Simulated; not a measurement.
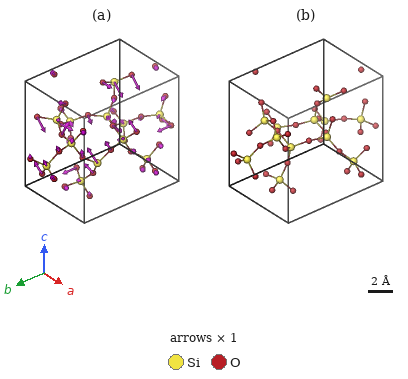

The structure of a defect cell of composition Si12O23 (cell charge +2) before (left) and after (right) a relaxation, at one scale. The purple arrows give the displacements, at their true length.

A ball-and-stick model of the cell of the calculation, seen from a free direction.

Case: O vacancy (site a), charge +2, atoms relaxed at the host's cell.

The calculation used DFT PBE, scalar-relativistic, plane waves, PAW. (plane-wave cutoff 420 eV; k-point mesh 2 × 2 × 2; occupations gaussian; smearing width 0.01 eV; no spin polarisation; atoms relaxed in a fixed cell; force threshold 0.025 eV/Å; at most 45 steps)

Question: Summarise the run.

Answer: The relaxation stopped without meeting its thresholds, so the last structure isn't shown to be converged. It used up its limit of 45 steps. The atom that moves furthest is a Si atom (1.80 Å along [0 1 2]). By element the largest moves are Si 1.80 Å, O 1.51 Å. The lattice vectors keep their values. Some distances before and after: Si–Si 3.042 → 6.528 Å, O–Si 4.992 → 1.919 Å, O–Si 5.070 → 2.070 Å, O–Si 1.624 → 1.820 Å. New near contacts form: O–Si (4.99 → 1.92 Å). Among the angles between lasting bonds that change: Si–O–Si 154.8° → 124.1°, Si–O–Si 153.3° → 123.3°, Si–O–Si 156.4° → 132.3°. The energy falls by 2.848 eV per cell of the calculation in 39 accepted moves (44 points after the start). Largest force component: 2.6 eV/Å at the start, 0.46 eV/Å at the end. The line search rejected the trial steps at points 12, 15, 21, 35, 39 of the run, counted from 0. The forces were under the threshold at step 34 (counted from 0), but the run went on from there. The run took of the order of 26 core-minutes on a shared host.

Limits of the set-up: the cell is charged, on a uniform background, and energies carry no finite-size correction.
